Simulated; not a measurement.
AgB2: several calculations on one system

## 1. Relaxation

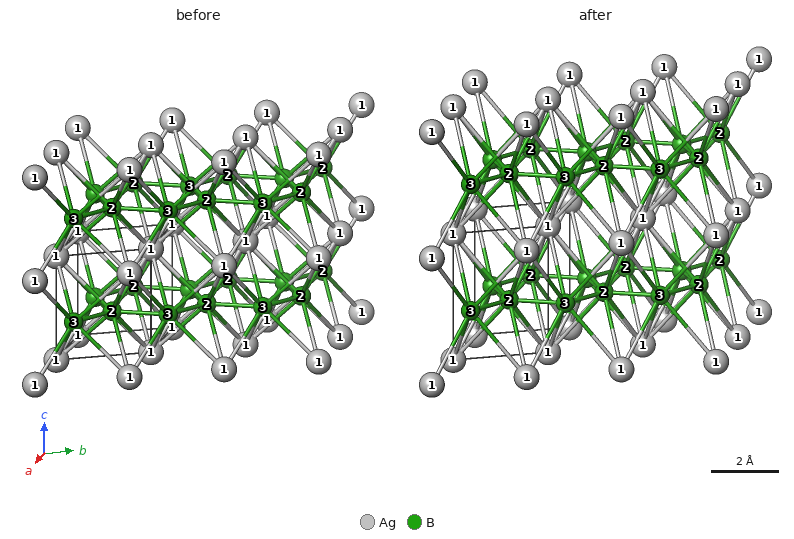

The structure of solid AgB$_{2}$ (set up in P6/mmm) (coarse preliminary run) before (left) and after (right) a relaxation, at one scale.

The picture is a ball-and-stick view of the cell of the calculation, repeated 2 × 3 × 2 with one cell outlined, seen slightly off an axis.

All numbers below come from DFT PBEsol, scalar-relativistic, plane waves, PAW. Set-up: plane-wave cutoff 420 eV; k-point mesh 6 × 6 × 6; occupations gaussian; smearing width 0.1 eV; no spin polarisation; cell and atoms relaxed; force threshold 0.05 eV/Å; at most 80 steps.

> What changed between the two?

Over 7 accepted moves (9 points after the start) the energy falls by 1.049 eV per cell of the calculation. All forces vanish by symmetry, so only the cell relaxes. The pressure goes from 47.79 to 0.01 GPa. At 2 points the geometry stayed and the basis and grid were re-selected for the new cell (energy shift of 34.0 meV per cell of the calculation at most each time). No atom moves by more than 0.005 Å relative to the cell. Cell: a = b 3.000 → 3.006 Å (+0.2 %), c 3.240 → 3.954 Å (+22.0 %). Volume +22.5 %. Among the contacts that change: Ag1–B2 2.372 → 2.631 Å. The space group stays P6/mmm (No. 191).

## 2. A change

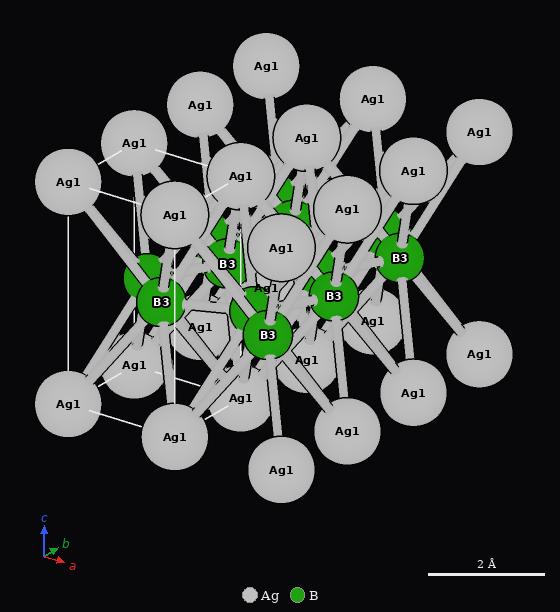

The starting point is a crystal of AgB$_{2}$ (set up in P6/mmm). Style: ball-and-stick. Shown: the cell of the calculation, repeated 2 × 3 × 1 with one cell outlined, slightly off an axis.

The calculation used DFT PBEsol, scalar-relativistic, plane waves, PAW. Settings: plane-wave cutoff 420 eV; k-point mesh 18 × 18 × 14; occupations gaussian; smearing width 0.1 eV; no spin polarisation.

Now this is done to it. Biaxial strain in the a–b plane, +3.0 %, is applied. The c axis and the atoms are relaxed.

Input file:
```yaml
crystal:
  lattice:
    - [3.0961563937, 0.0, 0.0]
    - [-1.5480781968, 2.681350091, 0.0]
    - [0.0, 0.0, 3.8774065206]
  atoms:
    - { symbol: Ag, position: [0.0, 0.0, 0.0] }
    - { symbol: B, position: [0.3333333333, 0.6666666667, 0.5] }
    - { symbol: B, position: [0.6666666667, 0.3333333333, 0.5] }
basis:
  ecutwfc: 420
kpoints:
  mp_grid: { grid: [18, 18, 14] }
hamiltonian:
  xc: pbesol
scf:
  occupations: { method: gaussian, width: 0.1 }
output:
  forces: true
  stress: true
  eigenvalues: true
relax:
  adjacent_minimum: "off"
  f_tol: 0.008
  max_steps: 40
  cell: { stress_tol: 0.015, fix: [a, b, gamma] }
```

Run as
```bash
dft run input.yaml --threads 1 --pin off --max-ram 2560MiB --backend cpu --events-out ev --progress --plain --runs-dir out
```

### Predict the response.

The energy rises by 21.7 meV per atom. The pressure goes from 0.0 to −7.5 GPa. The principal stresses (compression positive) are 0.0 GPa along c and −11.2 GPa across it. The volume changes by +3.7 %, with a = b 3.006 → 3.096 Å (+3.0 %), c 3.948 → 3.858 Å (−2.3 %). The atoms keep their places relative to the cell (all moves are under 0.005 Å). Near-neighbour distances before and after: B–B 1.736 → 1.788 Å. The space group stays P6/mmm (No. 191).

Drawn alike, the variant:

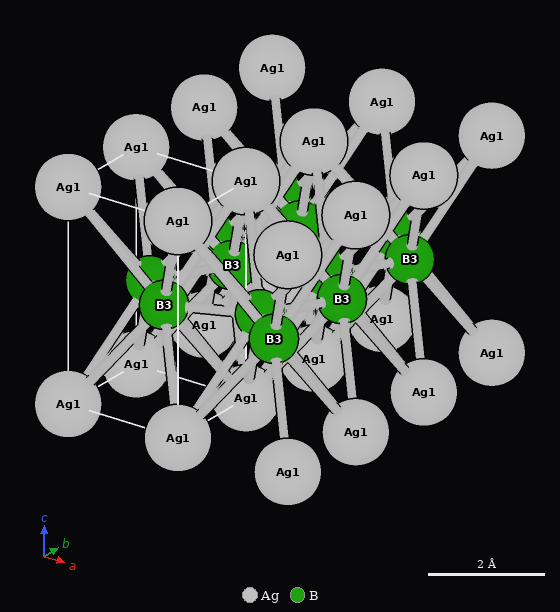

## 3. Series

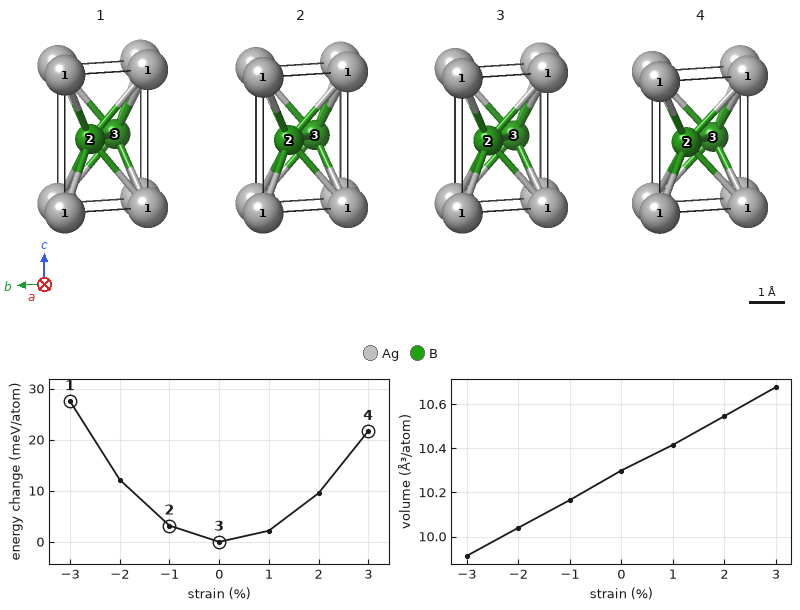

Members of a series of calculations on a crystal of AgB₂ (set up in P6/mmm), marked on the first curve. A ball-and-stick model of the cell of the calculation, seen from a free direction.

Level of theory: DFT PBEsol, scalar-relativistic, plane waves, PAW. Settings: plane-wave cutoff 420 eV; k-point mesh 18 × 18 × 14; occupations gaussian; smearing width 0.1 eV; no spin polarisation.

Question: Describe the series.

Answer: Biaxial strain in the a–b plane, c and atoms relaxed. 1 (strain −3.0 %): energy change 27.5 meV/atom, volume 9.91 Å³ per atom. 2 (strain −1.0 %): energy change 3.2 meV/atom, volume 10.17 Å³ per atom. 3 (strain 0.0 %): energy change 0.0 meV/atom, volume 10.30 Å³ per atom. 4 (strain 3.0 %): energy change 21.7 meV/atom, volume 10.68 Å³ per atom. The rest compares 1 with 4. The drawn cell changes as follows: a = b 2.916 → 3.096 Å (+6.2 %), c 4.039 → 3.858 Å (−4.5 %); the volume changes by +7.7 %. Some distances before and after: B–B 1.683 → 1.788 Å.

Wall-clock times with 3 atoms in the input, where recorded: PBEsol single point, 7.9 s; PBEsol cell relaxation (7 runs), 11 to 42 s each. They ran on one thread of Arm Neoverse V1 or Arm Neoverse V2. Each time covers all that its run computed. The hosts were shared, so the times are rough. The program was a development build.
